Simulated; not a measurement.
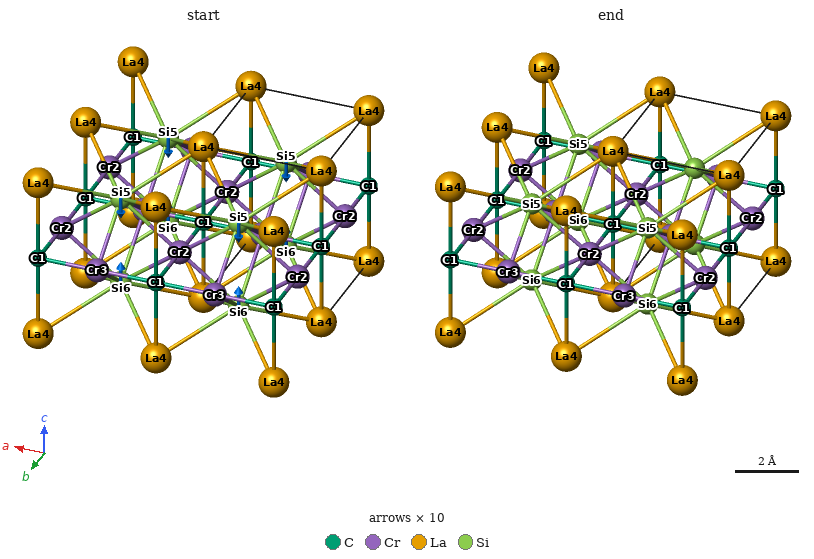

The structure of solid LaCr2Si2C (set up in P4/mmm) (coarse preliminary run) before (left) and after (right) a relaxation, at one scale. The blue arrows give the displacements (the part carried along by the change of the cell is left out), magnified 10 times.

Style: ball-and-stick. Shown: the cell of the calculation, repeated 2 × 2 × 1 with one cell outlined, from a free direction.

All numbers below come from DFT PBEsol, scalar-relativistic, plane waves, PAW.

Input file:
```yaml
crystal:
  lattice:
    - [4.03408398, 0.0, 0.0]
    - [0.0, 4.03408398, 0.0]
    - [0.0, 0.0, 5.57749254]
  atoms:
    - { symbol: C, position: [0.0, 0.0, 0.5], spin: -0.13 }
    - { symbol: Cr, position: [0.0, 0.5, 0.5], spin: 1.0 }
    - { symbol: Cr, position: [0.5, 0.0, 0.5], spin: 1.0 }
    - { symbol: La, position: [0.0, 0.0, 0.0] }
    - { symbol: Si, position: [0.5, 0.5, 0.77530299] }
    - { symbol: Si, position: [0.5, 0.5, 0.22469701] }
basis:
  ecutwfc: 420
kpoints:
  mp_grid: { grid: [6, 6, 4] }
hamiltonian:
  xc: pbesol
scf:
  occupations: { method: gaussian, width: 0.1 }
output:
  forces: true
  stress: true
  eigenvalues: true
  populations: true
magnetization:
  spin_polarized: true
relax:
  adjacent_minimum: "off"
  f_tol: 0.05
  max_steps: 80
  cell: { stress_tol: 0.5 }
```

Run as
```bash
dft run input.yaml --threads 8 --pin off --max-ram 14336MiB --backend cpu --events-out ev --progress --plain --runs-dir out
```

Question: What changed between the two?

Answer: The largest moves relative to the cell, 0.074 Å, are those of Si5 and Si6. Si6 goes along +c. La and C and Cr stay in place. Cell: a = b 4.034 → 3.970 Å (−1.6 %), c 5.577 → 5.381 Å (−3.5 %). Volume −6.6 %. Some distances before and after: Cr2–Si5 2.535 → 2.433 Å, C1–La4 2.789 → 2.690 Å, Cr2–La4 3.442 → 3.343 Å, Si5–Si6 2.506 → 2.566 Å. Among the angles between lasting bonds that change: Si5–Cr2–Si5 105.4° → 109.3°, Si5–Cr2–Si6 74.6° → 70.7°. The space group stays P4/mmm (No. 123). Over 3 accepted moves (4 points after the start) the energy falls by 45.9 meV per atom. The largest force component goes from 0.77 to 0.036 eV/Å. Pressure: −9.02 GPa at the start and −0.26 GPa at the end. At 1 point the geometry stayed and the basis and grid were re-selected for the new cell (energy shift of 0.4 meV per atom at most each time). The program noted that the starting moments weren't kept. The run may lie on a higher electronic state than the lowest, so the end point isn't shown to be the ground-state structure.

The PBEsol cell relaxation behind this (6 atoms in its input) took 18 s on 8 threads of Arm Neoverse V2, with a peak memory of 0.64 GiB. The host was shared with other jobs. The program was a development build.
